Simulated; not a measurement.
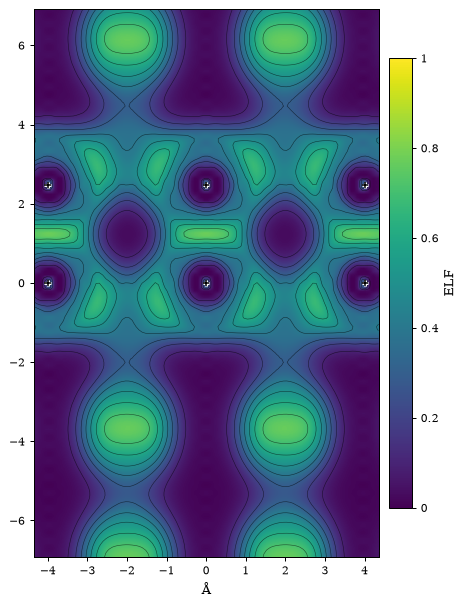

The ELF on a plane through atoms (crosses mark nuclei in the plane).

Method: DFT PBEsol, scalar-relativistic, plane waves, PAW.

Candidates:
A. SrPd₅, a = 5.42 Å, b = 5.42 Å, c = 4.38 Å, α = 90.00°, β = 90.00°, γ = 120.00°. Space group P6/mmm; changed on purpose from its base cell (volume × 1.03, shape and atoms relaxed); computed pressure about −4 GPa in this cell.
B. MgTl, a = 3.69 Å, b = 3.69 Å, c = 3.69 Å, α = 90.00°, β = 90.00°, γ = 90.00°. Space group Pm-3m; changed on purpose from its base cell (volume × 1.06); computed pressure about −2 GPa in this cell; computed without spin polarisation.
C. Ge, a = 4.00 Å, b = 4.00 Å, c = 13.15 Å, α = 90.00°, β = 90.00°, γ = 120.00°. Space group P6₃/mmc; a cell that goes back to a database of computed crystals (as listed there, or changed since), not necessarily the ambient phase.

Question: Which system is this?

Answer: Candidate C: Ge on the (100) plane of the conventional cell, which holds Ge. Ge–Ge (2.47 Å): the ELF peaks at about 0.80 between the atoms.

Time and hardware: 3 timed runs behind this (inputs of 2 to 8 atoms) needed 5 s to 2.1 min of wall time each, on 1 to 2 threads of Arm Neoverse V1 or Intel Xeon at 2.5 GHz (Skylake/Cascade Lake). The hosts were shared, and the program was a development build.
